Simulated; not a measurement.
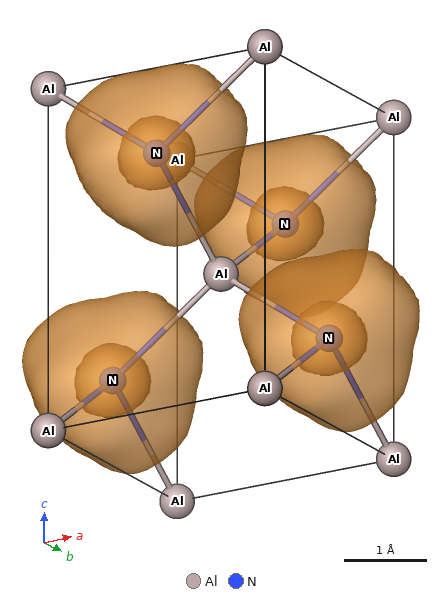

Figure. AlN. Isosurface of the electron localisation function at 0.7 (orange), seen at an oblique angle. Only the valence region is drawn (cores and ρ < 0.01 e/Å³ removed). Sticks mark near contacts.

Space group I-4m2; a structure from a database of computed crystals, not necessarily the ambient phase; changed on purpose from its base cell (strain +0.000 along x and y, +0.015 along z, atoms carried along); computed pressure about −3 GPa in this cell.

Theory: DFT r2SCAN, scalar-relativistic, plane waves, PAW.

In a PAW calculation such maps are meaningful between the atoms, not at the nuclei.

Q: What do the ELF domains correspond to?

A: At this value the surface marks out two regions on N in which the atom's valence shell and bonds are merged, counted in one cell of 4 atoms. Any copies at cell faces, edges or corners count once.

Values along some short contacts:
Al–N (1.90 Å): the ELF peaks at about 0.90 between the atoms, as expected for a shared but strongly polarised pair.

The r2SCAN single point behind this (2 atoms in its input) took 3 s of wall time on 2 threads of Intel Xeon Platinum 8259CL (Skylake/Cascade Lake), with a peak memory of 0.39 GiB. The host was shared, and the program was a development build.
